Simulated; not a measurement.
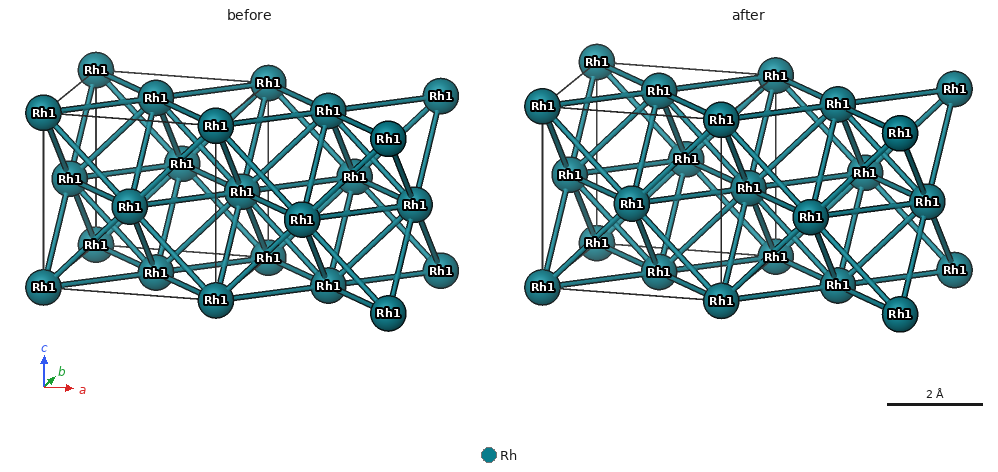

Left: a symmetric starting cell of Rh. Right: the same structure after one change, at the same scale. A ball-and-stick model of the conventional cell (4 times the calculation's cell), repeated 2 × 1 × 1 with one cell outlined, seen slightly off an axis. Lengths and directions refer to the drawn axes.

The calculation used DFT PBE, scalar-relativistic, plane waves, PAW. Settings: plane-wave cutoff 420 eV; k-point mesh 18 × 18 × 18; occupations gaussian; smearing width 0.1 eV; no spin polarisation.

What distinguishes the right structure from the left one?

Answer. All lengths are scaled by +3.7 % (volume +11.5 %), the atoms keeping their fractional coordinates. No relaxation follows. The starting cell wasn't computed here and needn't be at equilibrium, so pressure and forces aren't due to the change alone.

What does the change do?

Answer. Among the bonded contacts that change: Rh–Rh 2.689 → 2.789 Å. The space group stays Fm-3m (No. 225). The pressure is −18.0 GPa (not all of it need come from the change, since the unchanged cell can be under pressure at this level too). All forces vanish by symmetry.

Run time: the PBE single point behind this took 5.6 s on one thread (processor not recorded). The command was `dft run input.yaml --threads 1 --pin off --max-ram 1331MiB --backend cpu --events-out ev --progress --plain --runs-dir out`. The program was a development build.
